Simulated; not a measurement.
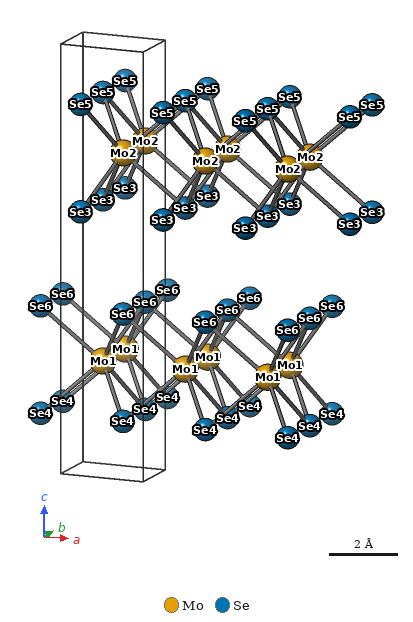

The input geometry (ball-and-stick view of the cell of the calculation, repeated 3 × 2 × 1, seen slightly off an axis; bonded neighbours outside the cell are drawn too; atoms are numbered from 1 in the order of the input). Near neighbours in the crystal (not all of them lie inside the picture): Mo has 6 Se at 2.49 Å; Se has 3 Mo at 2.49 Å.

# Single-point calculation, with input and output: MoSe₂ (part 1 of 2)

System: MoSe₂ (6 atoms in the cell).
Method: DFT PBE+U+J, scalar-relativistic, plane waves, PAW, U = 3 eV, J = 0.5 eV on Mo atom 1 d; U = 3 eV, J = 0.5 eV on Mo atom 2 d, spin-polarised.

The structure derives from an entry of the Crystallography Open Database. It belongs to a series of runs on one base structure; here: from atoms, default search. Figures and captions count atoms from 1; the log counts them from 0 in places.

## What the program printed
```
Mo: projections on atomic orbitals take those of the free atom [Ar 3d10] 4s2 4p6 4d5 5s1, of charge +0.00 (hamiltonian.pseudopotentials.projection_atoms); the dataset's partial waves leave at most 6.0e-6 of an orbital's norm unspanned inside its sphere
Se: projections on atomic orbitals take those of the free atom [Ar] 3d10 4s2 4p4, of charge +0.00 (hamiltonian.pseudopotentials.projection_atoms); the dataset's partial waves leave at most 2.3e-6 of an orbital's norm unspanned inside its sphere
Engine: dft, x86_64-unknown-linux-gnu
Pseudopotentials: kind: paw
Pseudopotential: Mo, paw, valence charge 14, recommended cutoff 420 eV (normal), Mo.paw
Pseudopotential: Se, paw, valence charge 16, recommended cutoff 420 eV (normal), Se.paw
Functional definition: PBE
  parameter kappa = 0.804
  parameter beta = 0.06672455060314922
  exchange = pbe_x(kappa = kappa, mu = beta*pi^2/3)
  correlation = pbe_c(beta = beta)
Crystal: 6 atoms, lattice volume = 120.777 Å³
Basis set: ecut = 420 eV, 2395 PW (Γ), exchange–correlation on 48×48×180 points (8 copies of the dense FFT grid, shifted against one another)
Bands: 58, of which v1, the nominal top of the filled ones, is band 46 counted from 1 (45 counted from 0)
Symmetry: 12 space group operations
Space group: P-6m2 (ITA 187), of the structure as read, at distance tolerance 4.9e-5 Å
Magnetic group: BNS 194.267 (UNI 1497), of the structure as read, at distance tolerance 4.9e-5 Å
k-points: 16 of 98 (time reversal used)
Non-local potential: Mo, projectors of the file, l = 0: 3, l = 1: 2, l = 2: 2, l = 3: 1
Non-local potential: Se, projectors of the file, l = 0: 2, l = 1: 2, l = 2: 3, l = 3: 1
PAW form: soft (Blöchl's): semilocal exchange-correlation on the pseudo side does not see the compensation charge
PAW one-centre angular grid: Mo, 590 points (default); XC on 64 Gauss nodes
PAW one-centre angular grid: Se, 590 points (default); XC on 64 Gauss nodes
Initial density: superposition of atomic densities (chi_scale 0.1, normalization cell)
Starting moments: Σ|m| = 4 μB on 2 of 6 sites
Starting magnetic order: antiferromagnet; an inversion exchanges its spin sublattices: spin-degenerate at every k-point
Initial wavefunctions: pseudopotential atomic-orbital guess
Functional: x = pbe(κ = 0.804, μ = 0.2195149727645171), c = pbe(β = 0.06672455060314922)
SCF iter   1: F=—  HF=-31786.110401 eV  |F-HF|=—  |Δ(HF+E_count)|=         —  Δρ=5.66e-2 (↑5.66e-2 ↓5.66e-2)  dr2=7.44e0  dr2_m=2.32e0  M=0.000 μB ∫|m|=1.900 μB  β_m=0.30  ethr=3.10e-3  ⟨swp⟩=6.3  Hψ=6691  notcnv=0  defer=12
preconditioner: auto → Resta (q_TF=auto, 2.607 Å⁻¹)  ε∞=5.1  [insulator: Δε(μ)=0.357 eV  Ē_g=10.048 eV  σ=0.050 eV  W_gap=0.79  n_scr=40 (ndim 8)  ℏωp=20.3 eV  f_vac=0.027  D(μ)=1.82/eV (n_scr^D=6)  ε∞_Penn≈5.1]
spin=Collinear: Resta preconditioning applied to the charge; magnetization (m = ρ↑ − ρ↓) channel mixes plain (no charge-response kernel on spin).
SCF iter   2: F=—  HF=-31785.473926 eV  |F-HF|=—  |Δ(HF+E_count)|=   6.36e-1  Δρ=3.70e-2 (↑3.70e-2 ↓3.70e-2)  dr2=1.55e0  dr2_m=1.21e0  M=-0.000 μB ∫|m|=1.749 μB  β_m=0.30  ethr=3.10e-3  ⟨swp⟩=2.1  Hψ=2708  notcnv=0  defer=136
SCF iter   3: F=—  HF=-31785.562980 eV  |F-HF|=—  |Δ(HF+E_count)|=   8.91e-2  Δρ=2.59e-2 (↑2.59e-2 ↓2.59e-2)  dr2=6.32e-1  dr2_m=6.59e-1  M=-0.000 μB ∫|m|=1.546 μB  β_m=0.30  ethr=1.68e-3  ⟨swp⟩=2.1  Hψ=2386  notcnv=0  defer=134
SCF iter   4: F=—  HF=-31785.670196 eV  |F-HF|=—  |Δ(HF+E_count)|=   1.07e-1  Δρ=1.89e-2 (↑1.89e-2 ↓1.89e-2)  dr2=9.19e-2  dr2_m=3.83e-1  M=0.000 μB ∫|m|=1.301 μB  β_m=0.30  ethr=6.87e-4  ⟨swp⟩=2.1  Hψ=2648  notcnv=0  defer=128
SCF iter   5: F=—  HF=-31785.790296 eV  |F-HF|=—  |Δ(HF+E_count)|=   1.20e-1  Δρ=1.43e-2 (↑1.43e-2 ↓1.43e-2)  dr2=1.56e-2  dr2_m=2.23e-1  M=0.000 μB ∫|m|=1.122 μB  β_m=0.30  ethr=9.99e-5  ⟨swp⟩=2.1  Hψ=2434  notcnv=0  defer=128
SCF iter   6: F=—  HF=-31785.872874 eV  |F-HF|=—  |Δ(HF+E_count)|=   8.26e-2  Δρ=1.12e-2 (↑1.12e-2 ↓1.12e-2)  dr2=7.25e-3  dr2_m=1.37e-1  M=0.000 μB ∫|m|=0.947 μB  β_m=0.30  ethr=1.69e-5  ⟨swp⟩=2.0  Hψ=2860  notcnv=0  defer=128
SCF iter   7: F=—  HF=-31785.923216 eV  |F-HF|=—  |Δ(HF+E_count)|=   5.03e-2  Δρ=8.71e-3 (↑8.71e-3 ↓8.71e-3)  dr2=1.33e-3  dr2_m=8.39e-2  M=0.000 μB ∫|m|=0.809 μB  β_m=0.30  ethr=7.88e-6  ⟨swp⟩=2.1  Hψ=2712  notcnv=0  defer=124
Mixer restart at iter 7: flushing history
spin-set hold released at iteration 7 (site moments contracting): the magnetisation degrees of freedom join the quasi-Newton model from the next iteration; the mixer history was flushed
SCF iter   8: F=—  HF=-31785.956190 eV  |F-HF|=—  |Δ(HF+E_count)|=   3.30e-2  Δρ=6.93e-3 (↑6.93e-3 ↓6.93e-3)  dr2=4.73e-4  dr2_m=5.31e-2  M=0.000 μB ∫|m|=0.688 μB  β_m=0.58  ethr=1.45e-6  ⟨swp⟩=2.0  Hψ=2322  notcnv=0  defer=124
SCF iter   9: F=—  HF=-31786.020754 eV  |F-HF|=—  |Δ(HF+E_count)|=   6.46e-2  Δρ=1.59e-3 (↑1.59e-3 ↓1.59e-3)  dr2=1.26e-3  dr2_m=2.68e-3  M=0.000 μB ∫|m|=0.227 μB  β_m=0.75  ethr=5.14e-7  ⟨swp⟩=3.0  Hψ=4020  notcnv=0  defer=124
SCF iter  10: F=—  HF=-31786.026199 eV  |F-HF|=—  |Δ(HF+E_count)|=   5.45e-3  Δρ=6.80e-4 (↑6.80e-4 ↓6.80e-4)  dr2=1.67e-3  dr2_m=3.61e-4  M=0.000 μB ∫|m|=0.089 μB  β_m=0.79  ethr=5.14e-7  ⟨swp⟩=2.2  Hψ=3478  notcnv=0  defer=124
SCF iter  11: F=—  HF=-31786.026948 eV  |F-HF|=—  |Δ(HF+E_count)|=   7.49e-4  Δρ=1.53e-4 (↑1.53e-4 ↓1.53e-4)  dr2=1.50e-5  dr2_m=2.43e-5  M=0.000 μB ∫|m|=0.028 μB  β_m=0.89  ethr=5.14e-7  ⟨swp⟩=2.0  Hψ=3200  notcnv=0  defer=124
SCF iter  12: F=—  HF=-31786.027046 eV  |F-HF|=—  |Δ(HF+E_count)|=   9.84e-5  Δρ=5.62e-5 (↑5.62e-5 ↓5.62e-5)  dr2=1.05e-6  dr2_m=3.33e-6  M=0.000 μB ∫|m|=0.009 μB  β_m=0.95  ethr=1.63e-8  ⟨swp⟩=2.2  Hψ=3208  notcnv=0  defer=124
SCF iter  13: F=—  HF=-31786.027061 eV  |F-HF|=—  |Δ(HF+E_count)|=   1.43e-5  Δρ=3.41e-5 (↑3.41e-5 ↓3.41e-5)  dr2=1.50e-7  dr2_m=1.25e-6  M=0.000 μB ∫|m|=0.005 μB  β_m=0.97  ethr=1.14e-9  ⟨swp⟩=3.2  Hψ=4470  notcnv=0  defer=124
SCF iter  14: F=—  HF=-31786.027068 eV  |F-HF|=—  |Δ(HF+E_count)|=   7.50e-6  Δρ=1.08e-5 (↑1.08e-5 ↓1.07e-5)  dr2=1.31e-7  dr2_m=1.15e-7  M=0.000 μB ∫|m|=0.001 μB  β_m=0.99  ethr=1.09e-10  ⟨swp⟩=16.2  Hψ=16528  notcnv=0
iter 15 did not close the SCF: its close was put off for a magnetic moment that had not settled (scf_convergence_deferred on its scf_iter line)
SCF iter  15: F=-31786.027069 eV  HF=-31786.027069 eV  |F-HF|=5.90e-9  |Δ(HF+E_count)|=   6.13e-7  Δρ=1.70e-6 (↑1.70e-6 ↓1.65e-6)  dr2=5.21e-10  dr2_m=2.97e-9  M=0.000 μB ∫|m|=0.000 μB  β_m=0.99  ethr=1.09e-10  ⟨swp⟩=6.1  Hψ=11133  notcnv=0
SCF iter  16: F=-31786.027069 eV  HF=-31786.027069 eV  |F-HF|=4.66e-10  |Δ(HF+E_count)|=   1.02e-8  Δρ=3.10e-7 (↑2.82e-7 ↓3.10e-7)  dr2=6.21e-10  dr2_m=3.33e-11  M=0.000 μB ∫|m|=0.000 μB  ethr=1.00e-12  ⟨swp⟩=4.7  Hψ=9936  notcnv=0
SCF 1 converged in 16 iterations: F = -31786.027069 eV  dr2 = 6.21e-10
  greatest PAW one-centre occupation: 1.000 electrons in one spin orbital (limit 2), on the Se atom at site 4 (counted from 0), in its partial waves of l = 2
```

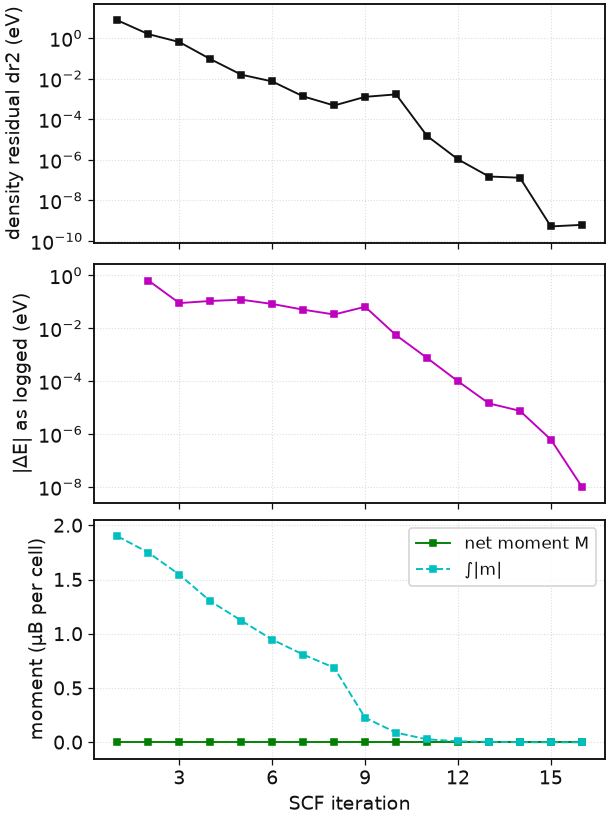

Convergence of the self-consistent field: density residual dr2, size of the energy change and magnetic moment against the SCF iteration. The residual comes down, with one marked jump up, by a factor of about 2.5, at step 9. The net moment stays at 0.0 μB per cell, and ∫|m| falls to zero.

```
WARN: the starting moments were not kept: the SCF closed with an absolute magnetisation of 1.1e-5 μB, where they sum to 4 μB in size (2 sites). That is at most 0.1 of that sum. Measured as dr2_m measures the in/out step, that magnetisation stands 9.7e-12 eV from none, at or under the dr2_threshold of 1.0e-7 eV: it is no larger than a step whose dr2_m would equal this threshold. The system may hold no moment; this SCF shows only that its start led to no more than that. To try another start: raise the starting moments (crystal.atoms[].spin, magnetization.per_species, magnetization.initial_magnetization, or on a non-collinear deck that types none of these the spinor_matrix: blocks that start its atoms; where the total moment is fixed, keep their sum and leave initial_magnetization as it is; typed ones take the place of any that the run laid by itself, positive ones on a crystal's lanthanoids without a Hubbard term where scf.initial_density.shell_occupations: [] is typed) or, if the notice of its spin-set hold's release reads "site moments contracting" or "site moments show no strong build", lengthen the hold (scf.mixing.spin_hold: { on: { confirm: 4 } }). Each may lead to a state that holds a moment. A second SCF, from the converged charge density, with the starting moments and any scf.initial_density.shell_occupations laid on it anew, would have followed, and was not run: the deck does not ask for one (magnetization.retry_lost_moments is false, the default). To let it run, set magnetization.retry_lost_moments: true and run the deck again, where that key's refused combinations let it; where memory then withholds it, that run's warning says so.
SCF converged after 16 iterations
Magnetization: 0.0000 μB (46.0000 up, 46.0000 down)
Absolute magnetization: 0.0000 μB (∫|ρ↑−ρ↓|, with the PAW one-centre terms)
Spin contamination: 0.0000 ħ² per cell (⟨S²⟩ above its minimum at these occupations)
Per-site moments (μB) at R_I (Å): [(8.204977273372007e-7, 1.0274317352800983), (-8.063788502878717e-7, 1.0274317352800983), (1.3438592784264677e-7, 1.0274317352800986), (-1.4072694817340618e-7, 1.0274317352800983), (1.3438592760044688e-7, 1.0274317352800983), (-1.4072694794291944e-7, 1.0274317352800986)]
Free energy (F): -31786.027069 eV
Harris-Foulkes:  -31786.027069 eV  (|F-HF|=4.66e-10)
Internal energy: -31786.027069 eV  (E = F + TS)
E sigma→0 (E₀):  -31786.027069 eV
Fermi energy:    12.987358 eV
--- Per-component energies (eV) ---
  E_band       = -1629.111456
  E_kinetic    = 1365.825311
  E_local      = -12146.134529  (includes V_loc(G=0)·N_el)
  E_nonlocal   = -2095.562626
  E_hartree    = 5758.616717
  E_xc         = -788.285760
  E_vxc        = -856.821476  (∫ρ·V_xc dr)
  E_hubbard    = 6.184829  (on-site DFT+U / exact-exchange correction)
  E_vhub       = -0.963830  (the Hubbard potential's part of the band-sum identity)
  E_paw        = -14048.301943  (= ΣΔE_a)
  E_vpaw       = 587.315198  (= ΣTr[D̂ρ^β])
  E_aug_tail   = -0.002290  (compensation charges beyond the density's cutoff)
  E_ewald      = -9838.366777
  E_smearing   = -0.000000  (= −TS)
  E_closure    = 0.000000  (closes the sum)
  Σ components = -31786.027069   (vs F -31786.027069, Δ=0.00e0)
--- DFT+U+J on-site energies (Liechtenstein; fll double counting; per corrected site; eV) ---
  site 0 (l=d): U=3.0000  J=0.5000  Tr N=5.3334  E_int=35.537809  E_dc=32.445395  E_U=3.092414
  site 1 (l=d): U=3.0000  J=0.5000  Tr N=5.3334  E_int=35.537702  E_dc=32.445287  E_U=3.092415
--- Forces (eV/Å), atoms counted from 1 ---
  atom   1  Mo    -0.00000000    -0.00000000     0.00000000
  atom   2  Mo    -0.00000000     0.00000000     0.00000000
  atom   3  Se    -0.00000000     0.00000000    -1.08132910
  atom   4  Se     0.00000000    -0.00000000    -1.08132511
  atom   5  Se    -0.00000000     0.00000000     1.08132910
  atom   6  Se     0.00000000    -0.00000000     1.08132511
  max |Σ_I F_I| component: 2.22e-16 eV/Å
```

Time and hardware: the run behind this (6 atoms in its input) took 8.8 s of wall time on 4 threads of Intel Xeon Platinum 8488C (Sapphire Rapids), with a peak memory of 0.66 GiB. Launch command: `dft run input.yaml --threads 4 --pin off --max-ram 6144MiB --backend cpu --events-out ev --progress --plain --runs-dir out`. The host was shared, so the time is rough. The program was a development build.
